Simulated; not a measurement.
# Geometry relaxation, with input and output: HfZr$_{5}$Si$_{6}$O$_{24}$ (part 1 of 3)

HfZr$_{5}$Si$_{6}$O$_{24}$ (defect cell, 36 atoms in the cell), computed with DFT PBE, scalar-relativistic, plane waves, PAW, no spin polarisation.

The structure derives from a Materials Project entry. It belongs to a series of runs on one base structure; here: Hf_Zr, charge +0, atoms relaxed at the host's cell.

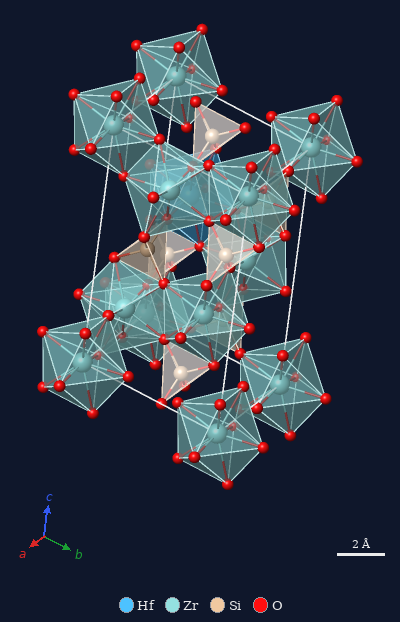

**Figure 1.** The structure as given in the input (polyhedral view of the cell of the calculation, seen slightly off an axis; polyhedra are completed across the faces of the cell).

### The input
```yaml
crystal:
  lattice:
    - [0.0, 6.6775195375, 0.0]
    - [-6.6775195375, 0.0, 0.0]
    - [3.3387597687, -3.3387597687, 9.0352168343]
  atoms:
    - { symbol: Hf, position: [0.3333333333, 0.3333333333, 0.6666666667] }
    - { symbol: Zr, position: [0.0, 0.0, 0.0] }
    - { symbol: Zr, position: [0.6666666667, 0.6666666667, 0.3333333333] }
    - { symbol: Zr, position: [0.5833333333, 0.0833333333, 0.1666666667] }
    - { symbol: Zr, position: [0.25, 0.75, 0.5] }
    - { symbol: Zr, position: [0.9166666667, 0.4166666667, 0.8333333333] }
    - { symbol: Si, position: [0.5, 0.5, 0.0] }
    - { symbol: Si, position: [0.1666666667, 0.1666666667, 0.3333333333] }
    - { symbol: Si, position: [0.8333333333, 0.8333333333, 0.6666666667] }
    - { symbol: Si, position: [0.0833333333, 0.5833333333, 0.1666666667] }
    - { symbol: Si, position: [0.75, 0.25, 0.5] }
    - { symbol: Si, position: [0.4166666667, 0.9166666667, 0.8333333333] }
    - { symbol: O, position: [0.2561285, 0.4398883867, 0.8797767734] }
    - { symbol: O, position: [0.9227951667, 0.1065550534, 0.2131101067] }
    - { symbol: O, position: [0.5894618333, 0.77322172, 0.54644344] }
    - { symbol: O, position: [0.02322172, 0.3394618333, 0.04644344] }
    - { symbol: O, position: [0.6898883867, 0.0061285, 0.3797767734] }
    - { symbol: O, position: [0.3565550534, 0.6727951667, 0.7131101067] }
    - { symbol: O, position: [0.02322172, 0.7069816067, 0.04644344] }
    - { symbol: O, position: [0.6898883867, 0.3736482734, 0.3797767734] }
    - { symbol: O, position: [0.3565550534, 0.0403149401, 0.7131101067] }
    - { symbol: O, position: [0.2903149401, 0.1065550534, 0.2131101067] }
    - { symbol: O, position: [0.9569816067, 0.77322172, 0.54644344] }
    - { symbol: O, position: [0.6236482734, 0.4398883867, 0.8797767734] }
    - { symbol: O, position: [0.5601116133, 0.7438715, 0.1202232266] }
    - { symbol: O, position: [0.22677828, 0.4105381667, 0.45355656] }
    - { symbol: O, position: [0.8934449466, 0.0772048333, 0.7868898933] }
    - { symbol: O, position: [0.3272048333, 0.6434449466, 0.2868898933] }
    - { symbol: O, position: [0.9938715, 0.3101116133, 0.6202232266] }
    - { symbol: O, position: [0.6605381667, 0.97677828, 0.95355656] }
    - { symbol: O, position: [0.9596850599, 0.6434449466, 0.2868898933] }
    - { symbol: O, position: [0.6263517266, 0.3101116133, 0.6202232266] }
    - { symbol: O, position: [0.2930183933, 0.97677828, 0.95355656] }
    - { symbol: O, position: [0.22677828, 0.0430183933, 0.45355656] }
    - { symbol: O, position: [0.8934449466, 0.7096850599, 0.7868898933] }
    - { symbol: O, position: [0.5601116133, 0.3763517266, 0.1202232266] }
  host:
    lattice:
      - [-3.3387597687, 3.3387597687, 3.0117389448]
      - [3.3387597687, -3.3387597687, 3.0117389448]
      - [3.3387597687, 3.3387597687, -3.0117389448]
    atoms:
      - { symbol: Zr, position: [0.0, 0.0, 0.0] }
      - { symbol: Zr, position: [0.75, 0.25, 0.5] }
      - { symbol: Si, position: [0.5, 0.5, 0.0] }
      - { symbol: Si, position: [0.25, 0.75, 0.5] }
      - { symbol: O, position: [0.1359052734, 0.3196651601, 0.8162401133] }
      - { symbol: O, position: [0.0696651601, 0.7534250468, 0.6837598867] }
      - { symbol: O, position: [0.0696651601, 0.3859052734, 0.3162401133] }
      - { symbol: O, position: [0.5034250468, 0.3196651601, 0.1837598867] }
      - { symbol: O, position: [0.6803348399, 0.4965749532, 0.8162401133] }
      - { symbol: O, position: [0.6140947266, 0.9303348399, 0.6837598867] }
      - { symbol: O, position: [0.2465749532, 0.9303348399, 0.3162401133] }
      - { symbol: O, position: [0.6803348399, 0.8640947266, 0.1837598867] }
basis:
  ecutwfc: 420
  xc_grid: 2
kpoints:
  mp_grid: { grid: [2, 2, 2], shift: [0.0, 0.0, 0.0] }
hamiltonian:
  xc: pbe
scf:
  occupations: { method: gaussian, width: 0.02 }
output:
  forces: true
  stress: false
  eigenvalues: true
  charged_corrections: { defect_position: [0.33333333, 0.33333333, 0.66666667] }
  write_density: true
  write_potential: true
  elf: true
  volumetric_format: npy
relax:
  adjacent_minimum: "off"
  f_tol: 0.03
  max_steps: 40
```

Hardware: 8 threads of Arm Neoverse V1, 24 GiB of memory available, shared host.

Command:
```bash
dft run input.yaml --threads 8 --pin off --max-ram 16384MiB --backend cpu --events-out ev --progress --plain --runs-dir out
```

### The program's output
```
Engine: dft, aarch64-unknown-linux-gnu
Pseudopotentials: kind: paw
Pseudopotential: Hf, paw, valence charge 26, recommended cutoff 420 eV (normal), Hf.paw
Pseudopotential: Zr, paw, valence charge 12, recommended cutoff 420 eV (normal), Zr.paw
Pseudopotential: Si, paw, valence charge 4, recommended cutoff 420 eV (normal), Si.paw
Pseudopotential: O, paw, valence charge 6, recommended cutoff 420 eV (normal), O.paw
Functional definition: PBE
  parameter kappa = 0.804
  parameter beta = 0.06672455060314922
  exchange = pbe_x(kappa = kappa, mu = beta*pi^2/3)
  correlation = pbe_c(beta = beta)
Crystal: 36 atoms, lattice volume = 402.874 Å³
Basis set: ecut = 420 eV, 7831 PW (Γ), exchange–correlation on 90×90×144 points (8 copies of the dense FFT grid, shifted against one another)
Bands: 163, of which v1, the nominal top of the filled ones, is band 127 counted from 1 (126 counted from 0)
Symmetry: 8 space group operations
Space group: I-4m2 (ITA 119), of the structure as read, at distance tolerance 7.4e-5 Å
k-points: 4 of 8
Non-local potential: Hf, projectors of the file, l = 0: 3, l = 1: 2, l = 2: 2, l = 3: 3
Non-local potential: Zr, projectors of the file, l = 0: 3, l = 1: 2, l = 2: 2, l = 3: 2
Non-local potential: Si, projectors of the file, l = 0: 2, l = 1: 2, l = 2: 2
Non-local potential: O, projectors of the file, l = 0: 2, l = 1: 2, l = 2: 1
PAW form: soft (Blöchl's): semilocal exchange-correlation on the pseudo side does not see the compensation charge
PAW one-centre angular grid: Hf, 590 points (default); XC on 64 Gauss nodes
PAW one-centre angular grid: Zr, 590 points (default); XC on 64 Gauss nodes
PAW one-centre angular grid: Si, 110 points (default); XC on 64 Gauss nodes
PAW one-centre angular grid: O, 110 points (default); XC on 64 Gauss nodes
Initial density: superposition of atomic densities (neutral atoms: chi_scale 0, normalization atom), corrected by the library's trained network
Initial wavefunctions: pseudopotential atomic-orbital guess
Functional: x = pbe(κ = 0.804, μ = 0.2195149727645171), c = pbe(β = 0.06672455060314922)
SCF iter   1: F=—  HF=-54126.912746 eV  |F-HF|=—  |Δ(HF+E_count)|=         —  Δρ=2.48e-3  dr2=1.10e-2  ethr=1.77e-3  ⟨swp⟩=6.2  Hψ=2451  notcnv=0  defer=51
preconditioner: auto → Resta (q_TF=auto, 2.526 Å⁻¹)  ε∞=4.2  [insulator: Δε(μ)=4.599 eV  Ē_g=15.832 eV  σ=0.020 eV  W_gap=1.00  n_scr=110 (ndim 8)  ℏωp=28.4 eV  f_vac=0.016  D(μ)=0.00/eV (n_scr^D=0)  ε∞_Penn≈4.2]
SCF iter   2: F=—  HF=-54126.917382 eV  |F-HF|=—  |Δ(HF+E_count)|=   4.64e-3  Δρ=1.35e-3  dr2=2.24e-3  ethr=4.32e-6  ⟨swp⟩=2.0  Hψ=1258  notcnv=0  defer=116
SCF iter   3: F=—  HF=-54126.920264 eV  |F-HF|=—  |Δ(HF+E_count)|=   2.88e-3  Δρ=3.42e-4  dr2=2.30e-4  ethr=8.83e-7  ⟨swp⟩=2.0  Hψ=1010  notcnv=0  defer=116
SCF iter   4: F=—  HF=-54126.920509 eV  |F-HF|=—  |Δ(HF+E_count)|=   2.45e-4  Δρ=1.02e-4  dr2=5.31e-5  ethr=9.04e-8  ⟨swp⟩=2.0  Hψ=1041  notcnv=0  defer=116
iter 5 did not close the SCF: its close was put off for the readings that it lacked (scf_convergence_deferred on its scf_iter line)
SCF iter   5: F=-54126.920510 eV  HF=-54126.920515 eV  |F-HF|=4.31e-6  |Δ(HF+E_count)|=   5.40e-6  Δρ=4.80e-5  dr2=1.18e-5  ethr=2.09e-8  ⟨swp⟩=2.0  Hψ=1036  notcnv=0  defer=116
SCF iter   6: F=-54126.920516 eV  HF=-54126.920516 eV  |F-HF|=1.41e-8  |Δ(HF+E_count)|=   1.79e-6  Δρ=1.32e-5  dr2=6.60e-7  ethr=4.66e-9  ⟨swp⟩=14.2  Hψ=5367  notcnv=0
SCF 1 converged in 6 iterations: F = -54126.920516 eV  dr2 = 6.60e-7
  greatest PAW one-centre occupation: 0.999 electrons in one spin orbital (limit 2), on the Hf atom at site 0 (counted from 0), in its partial waves of l = 0
relax step   1: F+E_penalty+E_count = -54126.92051648 eV  Δ(F+E_penalty+E_count) = +0.000e0 eV  max|allowed force component| = 1.575e-1 eV/Å  Δτ_max = 0.0000 Å  (6 SCF iters, dr2 threshold 2.25e-5 eV, accepted)
Initial density: handed on by an earlier stage of this run
Initial wavefunctions: those handed on with the density
iter 1 solved again at ethr=5.50e-7 eV; its pass at ethr=3.10e-3 eV (dr2=1.40e-3 eV) is discarded
SCF iter   1: F=—  HF=-54126.924118 eV  |F-HF|=—  |Δ(HF+E_count)|=         —  Δρ=6.79e-4  dr2=1.36e-3  ethr=5.50e-7  ⟨swp⟩=2.2  Hψ=1828  notcnv=0  defer=119
preconditioner: auto → Resta (q_TF=auto, 2.526 Å⁻¹)  ε∞=4.2  [insulator: Δε(μ)=4.618 eV  Ē_g=15.840 eV  σ=0.020 eV  W_gap=1.00  n_scr=110 (ndim 8)  ℏωp=28.4 eV  f_vac=0.017  D(μ)=0.00/eV (n_scr^D=0)  ε∞_Penn≈4.2]
SCF iter   2: F=—  HF=-54126.923106 eV  |F-HF|=—  |Δ(HF+E_count)|=   1.01e-3  Δρ=3.59e-4  dr2=3.29e-4  ethr=5.37e-7  ⟨swp⟩=2.0  Hψ=771  notcnv=0  defer=119
SCF iter   3: F=—  HF=-54126.923078 eV  |F-HF|=—  |Δ(HF+E_count)|=   2.79e-5  Δρ=1.06e-4  dr2=3.37e-5  ethr=1.30e-7  ⟨swp⟩=2.0  Hψ=1040  notcnv=0  defer=119
SCF iter   4: F=—  HF=-54126.923062 eV  |F-HF|=—  |Δ(HF+E_count)|=   1.66e-5  Δρ=3.18e-5  dr2=4.16e-6  ethr=1.33e-8  ⟨swp⟩=2.0  Hψ=1041  notcnv=0  defer=119
SCF iter   5: F=-54126.923062 eV  HF=-54126.923062 eV  |F-HF|=5.66e-7  |Δ(HF+E_count)|=   7.49e-7  Δρ=1.38e-5  dr2=6.69e-7  ethr=6.10e-10  ⟨swp⟩=14.2  Hψ=5512  notcnv=0
SCF 2 converged in 5 iterations: F = -54126.923062 eV  dr2 = 6.69e-7
relax step   2: F+E_penalty+E_count = -54126.92306188 eV  Δ(F+E_penalty+E_count) = -2.545e-3 eV  max|allowed force component| = 4.691e-2 eV/Å  Δτ_max = 0.0080 Å  (5 SCF iters, dr2 threshold 1.55e-6 eV, accepted)
SCF iter   1: F=—  HF=-54126.924300 eV  |F-HF|=—  |Δ(HF+E_count)|=         —  Δρ=2.19e-4  dr2=1.03e-4  ethr=5.01e-7  ⟨swp⟩=2.0  Hψ=1214  notcnv=0  defer=88
preconditioner: auto → Resta (q_TF=auto, 2.526 Å⁻¹)  ε∞=4.2  [insulator: Δε(μ)=4.616 eV  Ē_g=15.839 eV  σ=0.020 eV  W_gap=1.00  n_scr=110 (ndim 8)  ℏωp=28.4 eV  f_vac=0.017  D(μ)=0.00/eV (n_scr^D=0)  ε∞_Penn≈4.2]
SCF iter   2: F=—  HF=-54126.924290 eV  |F-HF|=—  |Δ(HF+E_count)|=   1.07e-5  Δρ=1.19e-4  dr2=3.18e-5  ethr=4.07e-8  ⟨swp⟩=1.0  Hψ=752  notcnv=0  defer=89
SCF iter   3: F=—  HF=-54126.923554 eV  |F-HF|=—  |Δ(HF+E_count)|=   7.35e-4  Δρ=3.26e-5  dr2=3.41e-6  ethr=1.25e-8  ⟨swp⟩=2.0  Hψ=900  notcnv=0  defer=89
SCF iter   4: F=—  HF=-54126.923553 eV  |F-HF|=—  |Δ(HF+E_count)|=   9.30e-7  Δρ=9.25e-6  dr2=2.94e-7  ethr=1.34e-9  ⟨swp⟩=2.0  Hψ=1041  notcnv=0  defer=89
SCF iter   5: F=-54126.923553 eV  HF=-54126.923553 eV  |F-HF|=2.40e-8  |Δ(HF+E_count)|=   2.66e-8  Δρ=3.31e-6  dr2=3.75e-8  ethr=3.94e-11  ⟨swp⟩=12.8  Hψ=4387  notcnv=0
SCF 3 converged in 5 iterations: F = -54126.923553 eV  dr2 = 3.75e-8
relax step   3: F+E_penalty+E_count = -54126.92355325 eV  Δ(F+E_penalty+E_count) = -4.914e-4 eV  max|allowed force component| = 2.258e-2 eV/Å  Δτ_max = 0.0019 Å  (5 SCF iters, accepted)
```

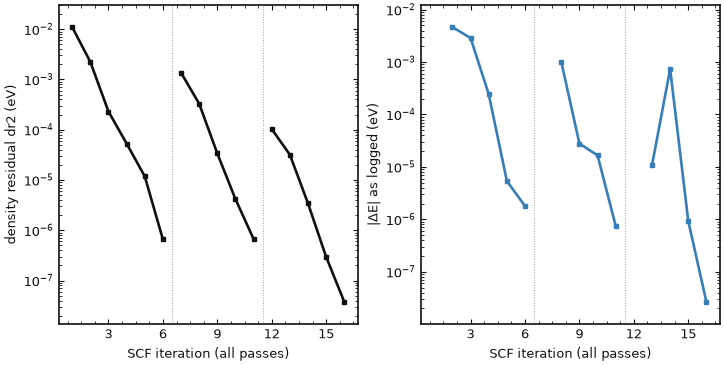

**Figure 2.** Convergence of the self-consistent field: density residual dr2 and size of the energy change against the SCF iteration. The dotted lines part the SCF passes of the relaxation: geometry steps, rejected trials and re-solves on a re-selected basis. The passes take 6, 5 and 5 iterations.

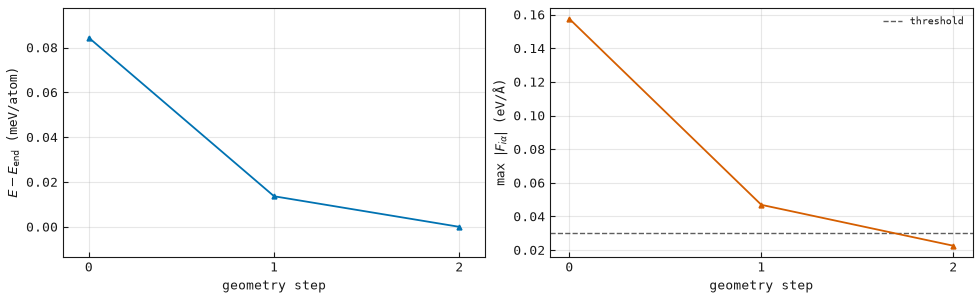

**Figure 3.** Progress of the relaxation, step by step (the first geometry is step 0 here and step 1 in the log). The largest moves, 0.008 Å, are those of O13, O24, O26 and O34. By element the largest moves are O 0.008 Å, Si 0.004 Å, Zr 0.001 Å. Hf stays in place. The lattice vectors keep their values. Among the contacts that change: Hf1–O13 2.283 → 2.276 Å. The energy falls by 0.1 meV per atom in 2 geometry steps. Largest force component: 0.16 eV/Å at the start, 0.023 eV/Å at the end. (Atoms are counted from 1 in the order of the input.)

```
SCF converged after 5 iterations
Free energy (F): -54126.923553 eV
Harris-Foulkes:  -54126.923553 eV  (|F-HF|=2.40e-8)
Internal energy: -54126.923553 eV  (E = F + TS)
E sigma→0 (E₀):  -54126.923553 eV
Fermi energy:    10.330742 eV
--- Per-component energies (eV) ---
  E_band       = -888.475306
  E_kinetic    = 6602.727280
  E_local      = -19853.321803  (includes V_loc(G=0)·N_el)
  E_nonlocal   = 428.525748
  E_hartree    = 7784.646587
  E_xc         = -3230.211504
  E_vxc        = -3787.526604  (∫ρ·V_xc dr)
  E_paw        = -28569.738002  (= ΣΔE_a)
  E_vpaw       = 151.775755  (= ΣTr[D̂ρ^β])
  E_aug_tail   = 0.060006  (compensation charges beyond the density's cutoff)
  E_ewald      = -17289.611865
  E_smearing   = -0.000000  (= −TS)
  E_closure    = -0.000000  (closes the sum)
  Σ components = -54126.923553   (vs F -54126.923553, Δ=0.00e0)
--- Forces (eV/Å), atoms counted from 1 ---
  atom   1  Hf    -0.00000000    -0.00000000    -0.00000000
  atom   2  Zr    -0.00000000     0.00000000     0.00077918
  atom   3  Zr     0.00000000    -0.00000000    -0.00077918
  atom   4  Zr    -0.00000000    -0.00000000    -0.00000000
  atom   5  Zr     0.00000000    -0.00000000    -0.00788569
  atom   6  Zr    -0.00000000     0.00000000     0.00788569
  atom   7  Si    -0.00000000     0.00000000     0.02258305
  atom   8  Si     0.00000000    -0.00000000    -0.02258305
  atom   9  Si     0.00000000     0.00000000    -0.00000000
  atom  10  Si    -0.00000000    -0.00000000    -0.00000000
  atom  11  Si    -0.00000000     0.00000000     0.01051741
  atom  12  Si     0.00000000    -0.00000000    -0.01051741
  atom  13  O      0.00000000    -0.00509485    -0.01125613
  atom  14  O      0.00000000    -0.00250411    -0.00420583
  atom  15  O     -0.00000000    -0.00472391     0.00734160
  atom  16  O      0.00044106     0.00000000     0.00355106
  atom  17  O      0.01551507    -0.00000000    -0.00051650
  atom  18  O      0.00112382     0.00000000     0.00829718
  atom  19  O     -0.00044106     0.00000000     0.00355106
  atom  20  O     -0.01551507    -0.00000000    -0.00051650
  atom  21  O     -0.00112382     0.00000000     0.00829718
  atom  22  O      0.00000000     0.00250411    -0.00420583
  atom  23  O     -0.00000000     0.00472391     0.00734160
  atom  24  O      0.00000000     0.00509485    -0.01125613
  atom  25  O     -0.00250411     0.00000000     0.00420583
  atom  26  O     -0.00509485     0.00000000     0.01125613
  atom  27  O     -0.00472391    -0.00000000    -0.00734160
  atom  28  O      0.00000000     0.00044106    -0.00355106
  atom  29  O      0.00000000     0.00112382    -0.00829718
  atom  30  O     -0.00000000     0.01551507     0.00051650
  atom  31  O      0.00000000    -0.00044106    -0.00355106
  atom  32  O      0.00000000    -0.00112382    -0.00829718
  atom  33  O     -0.00000000    -0.01551507     0.00051650
  atom  34  O      0.00509485     0.00000000     0.01125613
  atom  35  O      0.00472391    -0.00000000    -0.00734160
  atom  36  O      0.00250411     0.00000000     0.00420583
  max |Σ_I F_I| component: 8.67e-17 eV/Å
--- Band table (eV) ---
  k-point 0: bands = ["-52.5667", "-39.7293", "-39.7249", "-39.7175", "-39.7125", "-39.7080", "-21.2621", "-21.2564", "-21.2564", "-17.9629", "-17.9629", "-17.9540", "-17.9540", "-17.8455", "-17.8424", "-17.8282", "-17.8187", "-17.8187", "-17.8161", "-17.8059", "-17.6931", "-17.6931", "-17.6858", "-17.6858", "-10.8561", "-10.2637", "-10.2587", "-10.1529", "-10.1275", "-9.9872", "-9.6551", "-9.6201", "-9.1544", "-9.0186", "-8.9995", "-8.9774", "-8.6520", "-8.6520", "-8.6028", "-8.6028", "-8.5985", "-8.5985", "-8.5205", "-8.5205", "-8.4714", "-8.4714", "-8.4599", "-8.4599", "-2.4626", "-2.4550", "-2.4550", "-2.4546", "-2.4514", "-2.4494", "-2.4494", "0.6563", "0.8194", "0.8339", "2.1045", "2.1437", "2.2032", "2.3947", "2.4104", "2.4392", "2.8856", "2.9046", "2.9046", "2.9924", "3.5508", "3.8040", "3.8040", "3.8216", "3.8216", "4.0134", "4.1399", "4.3940", "4.3940", "4.4259", "4.4259", "4.8204", "4.8743", "4.9697", "4.9948", "4.9948", "5.0127", "5.0713", "5.1532", "5.2476", "5.2508", "5.6183", "5.6183", "5.6394", "5.6394", "5.6464", "5.6464", "5.7516", "5.7516", "5.7580", "5.7580", "5.9742", "6.0163", "6.0394", "6.0473", "6.4951", "6.4951", "6.6998", "6.7028", "6.8840", "6.8873", "7.0101", "7.0101", "7.0252", "7.0252", "7.2168", "7.2168", "7.2746", "7.3580", "7.4526", "7.4526", "7.4858", "7.4951", "7.4965", "7.5884", "7.5884", "7.6056", "7.6056", "8.0224", "12.8574", "13.0215", "13.1201", "13.3121", "13.3148", "13.3148", "13.5187", "13.5552", "13.5552", "13.6615", "13.7096", "13.7915", "13.7915", "14.0126", "14.0694", "14.2071", "14.2724", "14.2946", "14.5267", "14.6295", "14.6295", "14.6506", "14.8461", "14.9070", "14.9070", "15.0167", "15.3346", "15.3346", "15.5981", "15.7231", "16.3552", "16.9309", "16.9919", "17.4119", "17.4119", "17.4629"]
```

The PBE relaxation behind this (36 atoms in its input) took 9.8 s on 8 threads of Arm Neoverse V1. The machine was shared, so the time is rough. The program was a development build.
